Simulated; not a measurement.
B$_{3}$HN$_{3}$: single-point calculation (part 2 of 3)

Continued. System: B$_{3}$HN$_{3}$ (slab, 7 atoms in the cell). Method: DFT PBE+D3(BJ), scalar-relativistic, plane waves, PAW, spin-polarised; cutoff 420 eV, 12×12×1 k-mesh, Gaussian smearing of 0.05 eV, collinear spins. The structure derives from an entry of the Crystallography Open Database. It belongs to a series of runs on one base structure; here: H lifted by +0.70 A from its best place.

Geometry of the input (Å; fractional positions):
```
2.5064  0.0000  0.0000
-1.2532  2.1706  0.0000
0.0000  0.0000  25.6168
B  0.3333  0.6667  0.3318
N  0.6667  0.3333  0.3318
B  0.6667  0.3333  0.4610
N  0.3333  0.6667  0.4610
B  0.3333  0.6667  0.5901
N  0.6667  0.3333  0.5901
H  0.6667  1.3333  0.7159
```

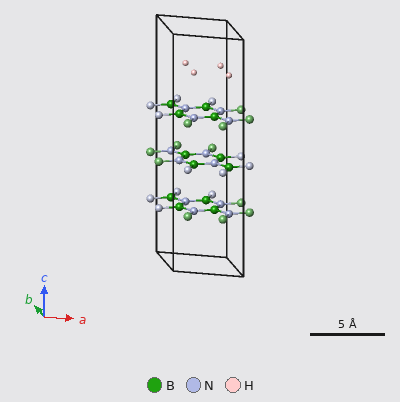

**Figure 1.** The input geometry (ball-and-stick view of the 2 × 2 repeat of the cell, with the vacuum cut short, seen slightly off an axis; neighbours outside the cell are drawn fainter).

## The program's output, continued
```
SCF iter   1: F=—  HF=-1646.667901 eV  |F-HF|=—  |Δ(HF+E_count)|=         —  Δρ=5.20e-2 (↑5.20e-2 ↓5.18e-2)  dr2=1.51e1  dr2_m=3.47e-3  M=0.903 μB ∫|m|=0.905 μB  β_m=1.00  ethr=3.10e-3  p=0.000 e·Å  D=1.11e-6 V/Å  ΔV_dip=-0.00 eV  dr2_dipole=3.47e-4  V_vac-E_F(+/−)=6.29/6.29 eV  ⟨swp⟩=7.3  Hψ=4611  notcnv=0  defer=2
efield: sawtooth ramp at fractional position 0.0038 (placed from the atoms, in the widest stretch of the axis that holds none; the zero of the levels goes with the place), width 0.0400; the density the first Hamiltonian is built on has a dipole p = 0.000 e·Å; the dipole correction subtracts the counter field D = 1.11e-6 V/Å, which shifts the + side's vacuum level by -0.00 eV against the − side's; the planar-averaged density in the ramp window peaks in size at 1.8e-6 e/Å³
preconditioner: auto → none  [insulator: Δε(μ)=0.222 eV  Ē_g=14.212 eV  σ=0.050 eV  W_gap=0.58  n_scr=16 (ndim 8)  ℏωp=13.7 eV  f_vac=0.486  D(μ)=0.92/eV (n_scr^D=8)  ε∞_Penn≈1.9]
SCF iter   2: F=—  HF=-1642.166369 eV  |F-HF|=—  |Δ(HF+E_count)|=    4.50e0  Δρ=2.21e-2 (↑2.21e-2 ↓2.20e-2)  dr2=2.22e0  dr2_m=1.07e-3  M=0.888 μB ∫|m|=0.892 μB  β_m=1.00  ethr=3.10e-3  p=0.007 e·Å  D=9.00e-3 V/Å  ΔV_dip=-0.23 eV  dr2_dipole=6.67e-5  V_vac-E_F(+/−)=6.01/6.24 eV  ⟨swp⟩=3.8  Hψ=2071  notcnv=0  defer=94  κ⁻¹=1.0e0(r=1)
SCF iter   3: F=—  HF=-1641.506179 eV  |F-HF|=—  |Δ(HF+E_count)|=   6.60e-1  Δρ=1.23e-2 (↑1.23e-2 ↓1.23e-2)  dr2=4.23e-1  dr2_m=5.24e-4  M=0.828 μB ∫|m|=0.832 μB  β_m=0.30  ethr=3.10e-3  p=0.003 e·Å  D=3.58e-3 V/Å  ΔV_dip=-0.09 eV  dr2_dipole=2.80e-4  V_vac-E_F(+/−)=5.87/5.96 eV  ⟨swp⟩=3.2  Hψ=1661  notcnv=0  defer=100  κ⁻¹=2.3e-2(r=2)
SCF iter   4: F=—  HF=-1641.406905 eV  |F-HF|=—  |Δ(HF+E_count)|=   9.93e-2  Δρ=2.74e-3 (↑2.74e-3 ↓2.70e-3)  dr2=1.50e-2  dr2_m=1.20e-3  M=0.800 μB ∫|m|=0.807 μB  β_m=0.30  ethr=1.69e-3  p=-0.012 e·Å  D=-1.57e-2 V/Å  ΔV_dip=0.40 eV  dr2_dipole=8.37e-5  V_vac-E_F(+/−)=5.87/5.47 eV  ⟨swp⟩=3.6  Hψ=1760  notcnv=0  defer=97  κ⁻¹=2.1e-4(r=3)
SCF iter   5: F=—  HF=-1641.414465 eV  |F-HF|=—  |Δ(HF+E_count)|=   7.56e-3  Δρ=2.37e-3 (↑2.37e-3 ↓1.60e-3)  dr2=2.50e-3  dr2_m=4.44e-3  M=0.746 μB ∫|m|=0.751 μB  β_m=0.30  ethr=6.01e-5  p=-0.020 e·Å  D=-2.60e-2 V/Å  ΔV_dip=0.67 eV  dr2_dipole=8.27e-5  V_vac-E_F(+/−)=5.97/5.31 eV  ⟨swp⟩=3.0  Hψ=1000  notcnv=0  defer=98  κ⁻¹=1.3e-4(r=4)
SCF iter   6: F=—  HF=-1641.422852 eV  |F-HF|=—  |Δ(HF+E_count)|=   8.39e-3  Δρ=1.91e-3 (↑1.91e-3 ↓1.25e-3)  dr2=9.37e-4  dr2_m=3.05e-3  M=0.736 μB ∫|m|=0.741 μB  β_m=0.30  ethr=1.00e-5  p=-0.018 e·Å  D=-2.33e-2 V/Å  ΔV_dip=0.60 eV  dr2_dipole=5.41e-6  V_vac-E_F(+/−)=5.97/5.37 eV  ⟨swp⟩=2.3  Hψ=1019  notcnv=0  defer=98  κ⁻¹=6.6e-5(r=5)
SCF iter   7: F=—  HF=-1641.427608 eV  |F-HF|=—  |Δ(HF+E_count)|=   4.76e-3  Δρ=1.30e-3 (↑1.30e-3 ↓8.97e-4)  dr2=3.34e-4  dr2_m=1.50e-3  M=0.736 μB ∫|m|=0.741 μB  β_m=0.30  ethr=3.75e-6  p=-0.018 e·Å  D=-2.38e-2 V/Å  ΔV_dip=0.61 eV  dr2_dipole=1.63e-5  V_vac-E_F(+/−)=5.96/5.35 eV  ⟨swp⟩=2.2  Hψ=869  notcnv=0  defer=98  κ⁻¹=7.3e-6(r=6)
SCF iter   8: F=—  HF=-1641.429817 eV  |F-HF|=—  |Δ(HF+E_count)|=   2.21e-3  Δρ=8.06e-4 (↑8.06e-4 ↓6.53e-4)  dr2=4.03e-5  dr2_m=6.73e-4  M=0.736 μB ∫|m|=0.741 μB  β_m=0.30  ethr=1.33e-6  p=-0.017 e·Å  D=-2.20e-2 V/Å  ΔV_dip=0.56 eV  dr2_dipole=3.51e-8  V_vac-E_F(+/−)=5.95/5.38 eV  ⟨swp⟩=2.1  Hψ=804  notcnv=0  defer=98  κ⁻¹=1.5e-7(r=7)
SCF iter   9: F=—  HF=-1641.430993 eV  |F-HF|=—  |Δ(HF+E_count)|=   1.18e-3  Δρ=6.51e-4 (↑6.51e-4 ↓5.84e-4)  dr2=1.05e-5  dr2_m=4.84e-4  M=0.729 μB ∫|m|=0.734 μB  β_m=1.20  ethr=1.61e-7  p=-0.017 e·Å  D=-2.24e-2 V/Å  ΔV_dip=0.57 eV  dr2_dipole=3.83e-8  V_vac-E_F(+/−)=5.96/5.39 eV  ⟨swp⟩=2.2  Hψ=896  notcnv=0  defer=98
Mixer restart at iter 9: flushing history
spin-set hold released at iteration 9 (site moments contracting): the magnetisation degrees of freedom join the quasi-Newton model from the next iteration; the mixer history was flushed
SCF iter  10: F=—  HF=-1641.433091 eV  |F-HF|=—  |Δ(HF+E_count)|=   2.10e-3  Δρ=2.94e-4 (↑2.94e-4 ↓7.31e-5)  dr2=6.04e-5  dr2_m=3.87e-5  M=0.719 μB ∫|m|=0.723 μB  β_m=1.20  ethr=4.20e-8  p=-0.017 e·Å  D=-2.23e-2 V/Å  ΔV_dip=0.57 eV  dr2_dipole=7.48e-8  V_vac-E_F(+/−)=6.10/5.53 eV  ⟨swp⟩=3.1  Hψ=1335  notcnv=0  defer=98  κ⁻¹=1.0e0(r=1)
density mixer auto → broyden: gapped, with few screened modes (density of states about μ 0.38 of a free-electron gas's, 16 screened modes)
SCF iter  11: F=—  HF=-1641.433322 eV  |F-HF|=—  |Δ(HF+E_count)|=   2.31e-4  Δρ=4.07e-4 (↑4.07e-4 ↓1.60e-4)  dr2=1.08e-4  dr2_m=8.71e-5  M=0.703 μB ∫|m|=0.708 μB  β_m=1.20  ethr=4.20e-8  p=-0.017 e·Å  D=-2.21e-2 V/Å  ΔV_dip=0.57 eV  dr2_dipole=6.85e-7  V_vac-E_F(+/−)=6.12/5.56 eV  ⟨swp⟩=2.2  Hψ=916  notcnv=0  defer=98  κ⁻¹=1.0e0(r=1)
SCF iter  12: F=—  HF=-1641.438914 eV  |F-HF|=—  |Δ(HF+E_count)|=   5.59e-3  Δρ=2.60e-3 (↑2.60e-3 ↓1.58e-3)  dr2=2.24e-3  dr2_m=5.28e-3  M=0.572 μB ∫|m|=0.581 μB  β_m=1.20  ethr=4.20e-8  p=-0.016 e·Å  D=-2.08e-2 V/Å  ΔV_dip=0.53 eV  dr2_dipole=8.89e-5  V_vac-E_F(+/−)=6.16/5.63 eV  ⟨swp⟩=3.1  Hψ=1395  notcnv=0  defer=98
Mixer restart at iter 12: flushing history
SCF iter  13: F=—  HF=-1641.463941 eV  |F-HF|=—  |Δ(HF+E_count)|=   2.50e-2  Δρ=2.45e-3 (↑2.45e-3 ↓8.67e-4)  dr2=3.82e-3  dr2_m=3.12e-3  M=0.486 μB ∫|m|=0.493 μB  β_m=1.20  ethr=4.20e-8  p=-0.020 e·Å  D=-2.54e-2 V/Å  ΔV_dip=0.65 eV  dr2_dipole=8.14e-8  V_vac-E_F(+/−)=6.09/5.44 eV  ⟨swp⟩=3.7  Hψ=1756  notcnv=0  defer=102  κ⁻¹=1.0e0(r=1)
SCF iter  14: F=—  HF=-1641.469059 eV  |F-HF|=—  |Δ(HF+E_count)|=   5.12e-3  Δρ=1.52e-3 (↑1.52e-3 ↓4.03e-4)  dr2=2.92e-3  dr2_m=6.52e-4  M=0.465 μB ∫|m|=0.471 μB  β_m=1.20  ethr=4.20e-8  p=-0.019 e·Å  D=-2.53e-2 V/Å  ΔV_dip=0.65 eV  dr2_dipole=6.32e-7  V_vac-E_F(+/−)=6.05/5.40 eV  ⟨swp⟩=3.2  Hψ=1410  notcnv=0  defer=103  κ⁻¹=5.8e-1(r=2)
SCF iter  15: F=—  HF=-1641.470088 eV  |F-HF|=—  |Δ(HF+E_count)|=   1.03e-3  Δρ=1.10e-3 (↑1.10e-3 ↓3.64e-4)  dr2=1.09e-3  dr2_m=5.22e-4  M=0.467 μB ∫|m|=0.473 μB  β_m=1.20  ethr=4.20e-8  p=-0.020 e·Å  D=-2.64e-2 V/Å  ΔV_dip=0.68 eV  dr2_dipole=4.24e-7  V_vac-E_F(+/−)=6.10/5.43 eV  ⟨swp⟩=2.6  Hψ=1130  notcnv=0  defer=103  κ⁻¹=1.2e-1(r=3)
SCF iter  16: F=—  HF=-1641.477991 eV  |F-HF|=—  |Δ(HF+E_count)|=   7.90e-3  Δρ=2.43e-3 (↑2.43e-3 ↓1.84e-3)  dr2=5.86e-4  dr2_m=5.77e-3  M=0.341 μB ∫|m|=0.351 μB  β_m=1.20  ethr=4.20e-8  p=-0.022 e·Å  D=-2.83e-2 V/Å  ΔV_dip=0.73 eV  dr2_dipole=7.84e-6  V_vac-E_F(+/−)=6.17/5.45 eV  ⟨swp⟩=3.1  Hψ=1398  notcnv=0  defer=103  κ⁻¹=2.9e-3(r=4)
SCF iter  17: F=—  HF=-1641.510326 eV  |F-HF|=—  |Δ(HF+E_count)|=   3.23e-2  Δρ=1.86e-3 (↑1.86e-3 ↓1.58e-3)  dr2=1.42e-4  dr2_m=3.77e-3  M=0.236 μB ∫|m|=0.244 μB  β_m=1.20  ethr=4.20e-8  p=-0.023 e·Å  D=-3.03e-2 V/Å  ΔV_dip=0.78 eV  dr2_dipole=2.01e-7  V_vac-E_F(+/−)=6.36/5.58 eV  ⟨swp⟩=3.9  Hψ=1513  notcnv=0  defer=105  κ⁻¹=7.5e-4(r=5)
SCF iter  18: F=—  HF=-1641.518453 eV  |F-HF|=—  |Δ(HF+E_count)|=   8.13e-3  Δρ=1.27e-3 (↑1.27e-3 ↓1.03e-3)  dr2=1.07e-4  dr2_m=1.68e-3  M=0.194 μB ∫|m|=0.200 μB  β_m=1.20  ethr=4.20e-8  p=-0.023 e·Å  D=-2.96e-2 V/Å  ΔV_dip=0.76 eV  dr2_dipole=1.81e-6  V_vac-E_F(+/−)=6.30/5.54 eV  ⟨swp⟩=3.4  Hψ=1426  notcnv=0  defer=106  κ⁻¹=2.8e-4(r=6)
SCF iter  19: F=—  HF=-1641.522857 eV  |F-HF|=—  |Δ(HF+E_count)|=   4.40e-3  Δρ=6.43e-4 (↑6.43e-4 ↓4.77e-4)  dr2=5.05e-5  dr2_m=3.98e-4  M=0.153 μB ∫|m|=0.154 μB  β_m=1.20  ethr=4.20e-8  p=-0.023 e·Å  D=-2.98e-2 V/Å  ΔV_dip=0.76 eV  dr2_dipole=1.43e-6  V_vac-E_F(+/−)=6.44/5.67 eV  ⟨swp⟩=3.9  Hψ=1481  notcnv=0  defer=106  κ⁻¹=5.1e-5(r=7)
SCF iter  20: F=—  HF=-1641.523613 eV  |F-HF|=—  |Δ(HF+E_count)|=   7.57e-4  Δρ=3.25e-4 (↑2.24e-4 ↓3.25e-4)  dr2=1.37e-5  dr2_m=9.52e-5  M=0.153 μB ∫|m|=0.154 μB  β_m=1.20  ethr=4.20e-8  p=-0.023 e·Å  D=-2.99e-2 V/Å  ΔV_dip=0.77 eV  dr2_dipole=5.39e-8  V_vac-E_F(+/−)=6.43/5.67 eV  ⟨swp⟩=2.4  Hψ=1093  notcnv=0  defer=105  κ⁻¹=1.8e-5(r=8)
SCF iter  21: F=—  HF=-1641.520781 eV  |F-HF|=—  |Δ(HF+E_count)|=   2.83e-3  Δρ=1.30e-3 (↑1.30e-3 ↓1.03e-3)  dr2=1.09e-4  dr2_m=1.73e-3  M=0.153 μB ∫|m|=0.153 μB  β_m=1.20  ethr=4.20e-8  p=-0.023 e·Å  D=-3.05e-2 V/Å  ΔV_dip=0.78 eV  dr2_dipole=1.81e-7  V_vac-E_F(+/−)=6.38/5.60 eV  ⟨swp⟩=2.8  Hψ=1072  notcnv=0  defer=105  κ⁻¹=7.8e-6(r=8)
SCF iter  22: F=—  HF=-1641.523916 eV  |F-HF|=—  |Δ(HF+E_count)|=   3.13e-3  Δρ=7.47e-5 (↑7.47e-5 ↓7.39e-5)  dr2=2.12e-6  dr2_m=6.99e-6  M=0.158 μB ∫|m|=0.160 μB  β_m=1.20  ethr=4.20e-8  p=-0.023 e·Å  D=-3.03e-2 V/Å  ΔV_dip=0.78 eV  dr2_dipole=4.85e-7  V_vac-E_F(+/−)=6.47/5.70 eV  ⟨swp⟩=3.3  Hψ=1317  notcnv=0  defer=105  κ⁻¹=7.0e-6(r=8)
SCF iter  23: F=—  HF=-1641.523818 eV  |F-HF|=—  |Δ(HF+E_count)|=   9.81e-5  Δρ=1.15e-4 (↑1.15e-4 ↓4.12e-5)  dr2=9.96e-6  dr2_m=6.78e-6  M=0.179 μB ∫|m|=0.182 μB  β_m=1.20  ethr=8.50e-9  p=-0.023 e·Å  D=-3.00e-2 V/Å  ΔV_dip=0.77 eV  dr2_dipole=1.98e-7  V_vac-E_F(+/−)=6.45/5.68 eV  ⟨swp⟩=3.0  Hψ=1109  notcnv=0  defer=105  κ⁻¹=1.5e-6(r=8)
SCF iter  24: F=—  HF=-1641.523834 eV  |F-HF|=—  |Δ(HF+E_count)|=   1.63e-5  Δρ=8.29e-5 (↑8.29e-5 ↓2.90e-5)  dr2=1.26e-5  dr2_m=1.40e-6  M=0.177 μB ∫|m|=0.180 μB  β_m=1.20  ethr=8.50e-9  p=-0.023 e·Å  D=-3.00e-2 V/Å  ΔV_dip=0.77 eV  dr2_dipole=2.16e-7  V_vac-E_F(+/−)=6.46/5.69 eV  ⟨swp⟩=2.1  Hψ=813  notcnv=0  defer=103  κ⁻¹=3.9e-8(r=8)
SCF iter  25: F=—  HF=-1641.523574 eV  |F-HF|=—  |Δ(HF+E_count)|=   2.60e-4  Δρ=3.57e-4 (↑3.57e-4 ↓2.82e-4)  dr2=8.64e-6  dr2_m=1.30e-4  M=0.181 μB ∫|m|=0.184 μB  β_m=1.20  ethr=8.50e-9  p=-0.023 e·Å  D=-2.99e-2 V/Å  ΔV_dip=0.77 eV  dr2_dipole=2.80e-8  V_vac-E_F(+/−)=6.42/5.66 eV  ⟨swp⟩=2.7  Hψ=865  notcnv=0  defer=103  κ⁻¹=1.1e-8(r=8)
SCF iter  26: F=—  HF=-1641.523827 eV  |F-HF|=—  |Δ(HF+E_count)|=   2.53e-4  Δρ=5.33e-5 (↑5.33e-5 ↓4.49e-5)  dr2=2.11e-7  dr2_m=3.07e-6  M=0.179 μB ∫|m|=0.181 μB  β_m=1.20  ethr=8.50e-9  p=-0.023 e·Å  D=-2.99e-2 V/Å  ΔV_dip=0.77 eV  dr2_dipole=2.14e-8  V_vac-E_F(+/−)=6.46/5.69 eV  ⟨swp⟩=2.7  Hψ=882  notcnv=0  defer=103  κ⁻¹=1.3e-8(r=8)
SCF iter  27: F=—  HF=-1641.523799 eV  |F-HF|=—  |Δ(HF+E_count)|=   2.79e-5  Δρ=1.06e-4 (↑1.06e-4 ↓9.55e-5)  dr2=1.66e-7  dr2_m=1.29e-5  M=0.180 μB ∫|m|=0.183 μB  β_m=1.20  ethr=8.44e-10  p=-0.023 e·Å  D=-2.99e-2 V/Å  ΔV_dip=0.77 eV  dr2_dipole=1.44e-9  V_vac-E_F(+/−)=6.45/5.69 eV  ⟨swp⟩=2.7  Hψ=861  notcnv=0  defer=103  κ⁻¹=3.7e-8(r=8)
SCF iter  28: F=—  HF=-1641.523839 eV  |F-HF|=—  |Δ(HF+E_count)|=   3.96e-5  Δρ=2.58e-5 (↑2.58e-5 ↓2.30e-5)  dr2=1.09e-8  dr2_m=7.60e-7  M=0.176 μB ∫|m|=0.179 μB  β_m=1.20  ethr=4.00e-10  p=-0.023 e·Å  D=-2.99e-2 V/Å  ΔV_dip=0.77 eV  dr2_dipole=1.68e-10  V_vac-E_F(+/−)=6.47/5.70 eV  ⟨swp⟩=16.8  Hψ=7308  notcnv=0  κ⁻¹=3.1e-8(r=8)
SCF iter  29: F=—  HF=-1641.523843 eV  |F-HF|=—  |Δ(HF+E_count)|=   3.83e-6  Δρ=2.39e-5 (↑2.39e-5 ↓2.15e-5)  dr2=8.29e-9  dr2_m=6.59e-7  M=0.175 μB ∫|m|=0.177 μB  β_m=1.20  ethr=4.35e-11  p=-0.023 e·Å  D=-2.99e-2 V/Å  ΔV_dip=0.77 eV  dr2_dipole=1.16e-10  V_vac-E_F(+/−)=6.47/5.70 eV  ⟨swp⟩=11.6  Hψ=4696  notcnv=0  κ⁻¹=1.6e-8(r=8)
SCF iter  30: F=—  HF=-1641.523847 eV  |F-HF|=—  |Δ(HF+E_count)|=   4.02e-6  Δρ=2.64e-5 (↑2.64e-5 ↓2.38e-5)  dr2=1.00e-8  dr2_m=8.05e-7  M=0.173 μB ∫|m|=0.176 μB  β_m=1.20  ethr=3.31e-11  p=-0.023 e·Å  D=-2.99e-2 V/Å  ΔV_dip=0.77 eV  dr2_dipole=2.19e-10  V_vac-E_F(+/−)=6.47/5.70 eV  ⟨swp⟩=11.6  Hψ=4821  notcnv=0  κ⁻¹=4.9e-8(r=8)
SCF iter  31: F=—  HF=-1641.523857 eV  |F-HF|=—  |Δ(HF+E_count)|=   1.07e-5  Δρ=4.25e-5 (↑4.25e-5 ↓3.85e-5)  dr2=2.53e-8  dr2_m=2.09e-6  M=0.169 μB ∫|m|=0.172 μB  β_m=1.20  ethr=3.31e-11  p=-0.023 e·Å  D=-2.99e-2 V/Å  ΔV_dip=0.77 eV  dr2_dipole=6.47e-10  V_vac-E_F(+/−)=6.47/5.71 eV  ⟨swp⟩=12.8  Hψ=5606  notcnv=0  κ⁻¹=1.5e-8(r=7)
SCF iter  32: F=—  HF=-1641.523903 eV  |F-HF|=—  |Δ(HF+E_count)|=   4.54e-5  Δρ=8.29e-5 (↑8.29e-5 ↓7.47e-5)  dr2=1.08e-7  dr2_m=7.92e-6  M=0.160 μB ∫|m|=0.162 μB  β_m=1.20  ethr=3.31e-11  p=-0.023 e·Å  D=-2.99e-2 V/Å  ΔV_dip=0.77 eV  dr2_dipole=1.38e-9  V_vac-E_F(+/−)=6.47/5.70 eV  ⟨swp⟩=13.2  Hψ=5386  notcnv=0  κ⁻¹=9.0e-7(r=7)
SCF iter  33: F=—  HF=-1641.523485 eV  |F-HF|=—  |Δ(HF+E_count)|=   4.18e-4  Δρ=4.62e-4 (↑4.62e-4 ↓4.17e-4)  dr2=3.23e-6  dr2_m=2.47e-4  M=0.153 μB ∫|m|=0.154 μB  β_m=1.20  ethr=3.31e-11  p=-0.023 e·Å  D=-3.01e-2 V/Å  ΔV_dip=0.77 eV  dr2_dipole=6.25e-8  V_vac-E_F(+/−)=6.43/5.65 eV  ⟨swp⟩=5.1  Hψ=1741  notcnv=0
Mixer restart at iter 33: flushing history
SCF iter  34: F=—  HF=-1641.523923 eV  |F-HF|=—  |Δ(HF+E_count)|=   4.38e-4  Δρ=4.51e-5 (↑4.51e-5 ↓3.87e-5)  dr2=2.93e-6  dr2_m=1.37e-6  M=0.154 μB ∫|m|=0.156 μB  β_m=1.20  ethr=3.31e-11  p=-0.023 e·Å  D=-2.99e-2 V/Å  ΔV_dip=0.77 eV  dr2_dipole=3.24e-8  V_vac-E_F(+/−)=6.47/5.70 eV  ⟨swp⟩=5.0  Hψ=1901  notcnv=0  defer=4  κ⁻¹=1.0e0(r=1)
SCF iter  35: F=—  HF=-1641.523943 eV  |F-HF|=—  |Δ(HF+E_count)|=   1.93e-5  Δρ=1.85e-5 (↑1.64e-5 ↓1.85e-5)  dr2=1.17e-6  dr2_m=6.72e-9  M=0.153 μB ∫|m|=0.156 μB  β_m=1.20  ethr=3.31e-11  p=-0.023 e·Å  D=-3.00e-2 V/Å  ΔV_dip=0.77 eV  dr2_dipole=4.29e-9  V_vac-E_F(+/−)=6.46/5.69 eV  ⟨swp⟩=3.5  Hψ=1586  notcnv=0  defer=6  κ⁻¹=7.1e-3(r=2)
SCF iter  36: F=—  HF=-1641.523952 eV  |F-HF|=—  |Δ(HF+E_count)|=   9.00e-6  Δρ=1.16e-5 (↑1.16e-5 ↓9.30e-6)  dr2=4.11e-7  dr2_m=3.85e-9  M=0.153 μB ∫|m|=0.156 μB  β_m=1.20  ethr=3.31e-11  p=-0.023 e·Å  D=-3.00e-2 V/Å  ΔV_dip=0.77 eV  dr2_dipole=1.62e-10  V_vac-E_F(+/−)=6.46/5.69 eV  ⟨swp⟩=2.7  Hψ=1203  notcnv=0  defer=6  κ⁻¹=8.3e-4(r=3)
SCF iter  37: F=—  HF=-1641.523957 eV  |F-HF|=—  |Δ(HF+E_count)|=   5.50e-6  Δρ=1.92e-6 (↑1.92e-6 ↓1.27e-6)  dr2=7.15e-9  dr2_m=2.13e-9  M=0.154 μB ∫|m|=0.156 μB  β_m=1.20  ethr=3.31e-11  p=-0.023 e·Å  D=-3.00e-2 V/Å  ΔV_dip=0.77 eV  dr2_dipole=3.88e-11  V_vac-E_F(+/−)=6.46/5.69 eV  ⟨swp⟩=8.9  Hψ=4867  notcnv=0  κ⁻¹=5.3e-5(r=4)
SCF iter  38: F=—  HF=-1641.523957 eV  |F-HF|=—  |Δ(HF+E_count)|=   1.05e-7  Δρ=4.84e-7 (↑4.84e-7 ↓4.09e-7)  dr2=1.66e-9  dr2_m=6.96e-11  M=0.154 μB ∫|m|=0.156 μB  β_m=1.20  ethr=2.86e-11  p=-0.023 e·Å  D=-3.00e-2 V/Å  ΔV_dip=0.77 eV  dr2_dipole=8.43e-13  V_vac-E_F(+/−)=6.46/5.69 eV  ⟨swp⟩=8.5  Hψ=3937  notcnv=0  κ⁻¹=8.3e-6(r=5)
SCF iter  39: F=-1641.523957 eV  HF=-1641.523957 eV  |F-HF|=1.99e-9  |Δ(HF+E_count)|=   2.01e-8  Δρ=1.90e-7 (↑1.90e-7 ↓1.60e-7)  dr2=2.44e-10  dr2_m=1.12e-11  M=0.154 μB ∫|m|=0.156 μB  ethr=6.64e-12  p=-0.023 e·Å  D=-3.00e-2 V/Å  ΔV_dip=0.77 eV  dr2_dipole=8.49e-12  V_vac-E_F(+/−)=6.46/5.69 eV  ⟨swp⟩=7.4  Hψ=3769  notcnv=0
SCF 1 converged in 39 iterations: F = -1641.523957 eV  dr2 = 2.44e-10
  greatest PAW one-centre occupation: 0.797 electrons in one spin orbital (limit 2), on the N atom at site 5 (counted from 0), in its partial waves of l = 0
```

Run time: the PBE+D3(BJ) single point behind this (7 atoms in its input) took 52 s of wall time on one thread of Arm Neoverse V1, with a peak memory of 0.38 GiB. Launch command: `dft run input.yaml --threads 1 --pin off --max-ram 2560MiB --backend cpu --events-out ev --progress --plain --runs-dir out`. The host was shared, so the time is rough. The program was a development build.
